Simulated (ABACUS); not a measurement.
## Tune calculation, with input and output: ThP (part 2 of 2)

Continued. System: ThP (P1, 2 atoms in the cell). Method: Kohn-Sham DFT of a periodic cell, PBE, PseudoDojo NC SR 0.4.1 PBE standard, unnamed-code NC actinides, no spin polarisation (ABACUS 3.10.1); cutoff 1360.57 eV, 6×6×6 k-mesh, marzari-vanderbilt of 0.1 eV. The structure derives from an entry of the Crystallography Open Database. It belongs to a series of runs on one base structure; here: mixing_gg0: 0.

Geometry of the input (Å; fractional positions):
```
0.0000  2.9120  2.9120
2.9120  0.0000  2.9120
2.9120  2.9120  0.0000
Th 0.5300  0.5065  0.4571
P  0.0518  -0.0243  0.0010
```

### The program's output, continued
```
 LCAO ALGORITHM --------------- ION=   1  ELEC=   1--------------------------------

 Density error is 0.0638738816949
----------------------------------------------------------
     Energy           Rydberg                 eV
----------------------------------------------------------
 E_KohnSham     -360.9275898384      -4910.6717872094
 E_Harris       -364.5757683610      -4960.3078024377
 E_Fermi        1.1420073175         15.5378066755
----------------------------------------------------------

 LCAO ALGORITHM --------------- ION=   1  ELEC=   2--------------------------------

 Density error is 0.0446957608278
----------------------------------------------------------
     Energy           Rydberg                 eV
----------------------------------------------------------
 E_KohnSham     -360.9629613572      -4911.1530414115
 E_Harris       -356.9458149273      -4856.4969602642
 E_Fermi        1.1079716747         15.0747279987
----------------------------------------------------------

 LCAO ALGORITHM --------------- ION=   1  ELEC=   3--------------------------------

 Density error is 0.00814840248889
----------------------------------------------------------
     Energy           Rydberg                 eV
----------------------------------------------------------
 E_KohnSham     -360.9987231255      -4911.6396052318
 E_Harris       -361.4745338553      -4918.1133423264
 E_Fermi        1.1318039761         15.3989830934
----------------------------------------------------------

 LCAO ALGORITHM --------------- ION=   1  ELEC=   4--------------------------------

 Density error is 0.00217201485667
----------------------------------------------------------
     Energy           Rydberg                 eV
----------------------------------------------------------
 E_KohnSham     -360.9990827201      -4911.6444977662
 E_Harris       -360.8173706506      -4909.1721782262
 E_Fermi        1.1284030998         15.3527117977
----------------------------------------------------------

 LCAO ALGORITHM --------------- ION=   1  ELEC=   5--------------------------------

 Density error is 0.000485741579746
----------------------------------------------------------
     Energy           Rydberg                 eV
----------------------------------------------------------
 E_KohnSham     -360.9991140719      -4911.6449243296
 E_Harris       -360.9513276872      -4910.9947572113
 E_Fermi        1.1294834823         15.3674111562
----------------------------------------------------------

 LCAO ALGORITHM --------------- ION=   1  ELEC=   6--------------------------------

 Density error is 0.000167713603831
----------------------------------------------------------
     Energy           Rydberg                 eV
----------------------------------------------------------
 E_KohnSham     -360.9991149401      -4911.6449361419
 E_Harris       -360.9791778453      -4911.3736780509
 E_Fermi        1.1296040325         15.3690513255
----------------------------------------------------------

 LCAO ALGORITHM --------------- ION=   1  ELEC=   7--------------------------------

 Density error is 1.930432009e-05
----------------------------------------------------------
     Energy           Rydberg                 eV
----------------------------------------------------------
 E_KohnSham     -360.9991154182      -4911.6449426475
 E_Harris       -361.0014726131      -4911.6770139293
 E_Fermi        1.1297290758         15.3707526267
----------------------------------------------------------

 LCAO ALGORITHM --------------- ION=   1  ELEC=   8--------------------------------

 Density error is 4.799160569e-06
----------------------------------------------------------
     Energy           Rydberg                 eV
----------------------------------------------------------
 E_KohnSham     -360.9991154213      -4911.6449426894
 E_Harris       -360.9996160976      -4911.6517547392
 E_Fermi        1.1297195392         15.3706228745
----------------------------------------------------------

 LCAO ALGORITHM --------------- ION=   1  ELEC=   9--------------------------------

 Density error is 7.45198563482e-07
----------------------------------------------------------
     Energy           Rydberg                 eV
----------------------------------------------------------
 E_KohnSham     -360.9991154216      -4911.6449426930
 E_Harris       -360.9991667041      -4911.6456404280
 E_Fermi        1.1297172568         15.3705918219
----------------------------------------------------------

 LCAO ALGORITHM --------------- ION=   1  ELEC=  10--------------------------------

 Density error is 2.04534961696e-07
----------------------------------------------------------
     Energy           Rydberg                 eV
----------------------------------------------------------
 E_KohnSham     -360.9991154215      -4911.6449426923
 E_Harris       -360.9991293448      -4911.6451321278
 E_Fermi        1.1297170349         15.3705888027
----------------------------------------------------------

 LCAO ALGORITHM --------------- ION=   1  ELEC=  11--------------------------------

 Density error is 3.26128563298e-08
----------------------------------------------------------
     Energy           Rydberg                 eV
----------------------------------------------------------
 E_KohnSham     -360.9991154215      -4911.6449426924
 E_KS(sigma->0) -360.9991253136      -4911.6450772808
 E_Harris       -360.9991126698      -4911.6449052538
 E_band         -47.5629846930       -647.1276057117
 E_one_elec     -168.8406452043      -2297.1948287744
 E_Hartree      81.7261242245        1111.9409649085
 E_xc           -40.2515008548       -547.6497646766
 E_Ewald        -233.6331133711      -3178.7415833267
 E_entropy(-TS) 0.0000197841         0.0002691768
 E_descf        0.0000000000         0.0000000000
 E_exx          0.0000000000         0.0000000000
 E_Fermi        1.1297169384         15.3705874896
----------------------------------------------------------

 charge density convergence is achieved
 final etot is -4911.6449427 eV
 EFERMI = 15.37058749 eV

 STATE ENERGY(eV) AND OCCUPATIONS    NSPIN == 1
 1/112 kpoint (Cartesian) = 0.0000 0.0000 0.0000 (1396 pws)
       1       -68.5010     0.00925926
       2       -68.4883     0.00925926
       3       -68.4813     0.00925926
       4       -68.4741     0.00925926
       5       -68.4739     0.00925926
       6       -24.2323     0.00925926
       7       -1.91830     0.00925926
       8       -1.86864     0.00925926
       9       -1.86747     0.00925926
      10        4.25400     0.00925926
      11        13.4627     0.00925926
      12        13.4692     0.00925926
      13        13.5134     0.00925926
      14        15.5030    7.85076e-05
      15        15.6181    1.79078e-07
      16        15.6390    4.48541e-08
      17        16.5629        0.00000
      18        16.6374        0.00000

 2/112 kpoint (Cartesian) = -0.028617 0.028617 0.028617 (1413 pws)
       1       -68.5010      0.0185185
       2       -68.4883      0.0185185
       3       -68.4813      0.0185185
       4       -68.4741      0.0185185
       5       -68.4739      0.0185185
       6       -24.2216      0.0185185
       7       -2.20584      0.0185185
       8       -1.91408      0.0185185
       9       -1.89004      0.0185185
      10        4.80179      0.0185185
      11        12.3685      0.0185185
      12        12.9366      0.0185185
      13        13.0879      0.0185185
      14        15.3065      0.0159242
      15        15.8538    3.94746e-16
      16        15.8591    2.16905e-16
      17        17.1330        0.00000
      18        17.1692        0.00000

 3/112 kpoint (Cartesian) = -0.057234 0.057234 0.057234 (1396 pws)
       1       -68.5009      0.0185185
       2       -68.4883      0.0185185
       3       -68.4813      0.0185185
       4       -68.4741      0.0185185
       5       -68.4739      0.0185185
       6       -24.2000      0.0185185
       7       -2.73236      0.0185185
       8       -1.95671      0.0185185
       9       -1.93303      0.0185185
      10        5.91292      0.0185185
      11        10.8712      0.0185185
      12        12.1846      0.0185185
      13        12.2662      0.0185185
      14        15.7006    9.18596e-10
      15        16.5407        0.00000
      16        16.5511        0.00000
      17        17.5224        0.00000
      18        17.5659        0.00000

 4/112 kpoint (Cartesian) = -0.085852 0.085852 0.085852 (1398 pws)
       1       -68.5009     0.00925926
       2       -68.4883     0.00925926
       3       -68.4813     0.00925926
       4       -68.4741     0.00925926
       5       -68.4739     0.00925926
       6       -24.1891     0.00925926
       7       -2.96233     0.00925926
       8       -1.97725     0.00925926
       9       -1.95424     0.00925926
      10        6.54644     0.00925926
      11        10.1283     0.00925926
      12        11.8902     0.00925926
      13        11.9507     0.00925926
      14        16.3170        0.00000
      15        16.8845        0.00000
      16        16.8927        0.00000
      17        17.5836        0.00000
      18        17.6582        0.00000

 5/112 kpoint (Cartesian) = 0.028617 -0.028617 0.028617 (1422 pws)
       1       -68.5010      0.0185185
       2       -68.4883      0.0185185
       3       -68.4813      0.0185185
       4       -68.4741      0.0185185
       5       -68.4739      0.0185185
       6       -24.2216      0.0185185
       7       -2.20300      0.0185185
       8       -1.91661      0.0185185
       9       -1.88899      0.0185185
      10        4.79916      0.0185185
      11        12.3770      0.0185185
      12        12.9323      0.0185185
      13        13.0629      0.0185185
      14        15.3253      0.0135903
      15        15.8387    2.06214e-15
      16        15.8783    2.46716e-17
      17        17.1371        0.00000
      18        17.1736        0.00000

 6/112 kpoint (Cartesian) = 0.0000 0.0000 0.057234 (1416 pws)
       1       -68.5010      0.0185185
       2       -68.4883      0.0185185
       3       -68.4813      0.0185185
       4       -68.4741      0.0185185
       5       -68.4739      0.0185185
       6       -24.2181      0.0185185
       7       -2.16488      0.0185185
       8       -1.99304      0.0185185
       9       -1.94889      0.0185185
      10        4.86632      0.0185185
      11        11.8747      0.0185185
      12        13.2226      0.0185185
      13        13.4516      0.0185185
      14        14.7911      0.0185185
      15        16.1743        0.00000
      16        16.3577        0.00000
      17        16.8993        0.00000
      18        17.1422        0.00000

[... levels at 106 further k points ...]

 correction force for each atom along direction 1 is 6.99132e-07
 correction force for each atom along direction 2 is -2.96108e-07
 correction force for each atom along direction 3 is 6.38864e-07
------------------------------------------------------------------------------------------
 TOTAL-FORCE (eV/Angstrom)
------------------------------------------------------------------------------------------
                       Th1         0.3059297321         1.6901490237        -0.2121322113
                        P1        -0.3059297321        -1.6901490237         0.2121322113
------------------------------------------------------------------------------------------

----------------------------------------------------------------
 TOTAL-STRESS (KBAR)
----------------------------------------------------------------
        23.7605294040        -2.2877033195         0.2772034408
        -2.2877033195        64.1318123335         1.5859766227
         0.2772034408         1.5859766227        22.8738886558
----------------------------------------------------------------
 TOTAL-PRESSURE: 36.922077 KBAR

 --------------------------------------------
 !FINAL_ETOT_IS -4911.6449426924173167 eV
 --------------------------------------------
```

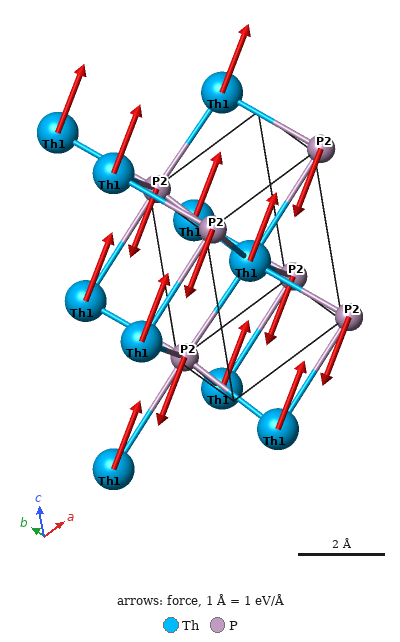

Forces on the atoms as red arrows (ball-and-stick view of the cell of the calculation, seen slightly off an axis; bonded neighbours outside the cell are drawn too; atoms are numbered from 1 in the order of the input). The largest act on Th1 (1.73 eV/Å); P2 (1.73 eV/Å). The geometry is not a stationary point of this energy.

### Results in brief

| quantity | value |
| --- | --- |
| outcome | converged |
| space group (tolerance 0.01 Å) | P1 (1) |
| electrons treated | 27 |
| free energy | −4911.6449 eV |
| Fermi energy of the self-consistent step | 15.371 eV |
| gap on the k-point mesh | none (metallic) |
| pressure | 3.69 GPa |
| largest force (length of the vector) | 1.731 eV/Å |
| hardware | 4 threads of AMD EPYC (Zen 3), 32 GiB of memory available, shared host |
| wall time | 43 s (CPU time 2.8 min) |
| peak memory | 0.68 GiB |

Points of doubt noted for this run: home made orbitals. Spin–orbit coupling is left out, which matters for Th.
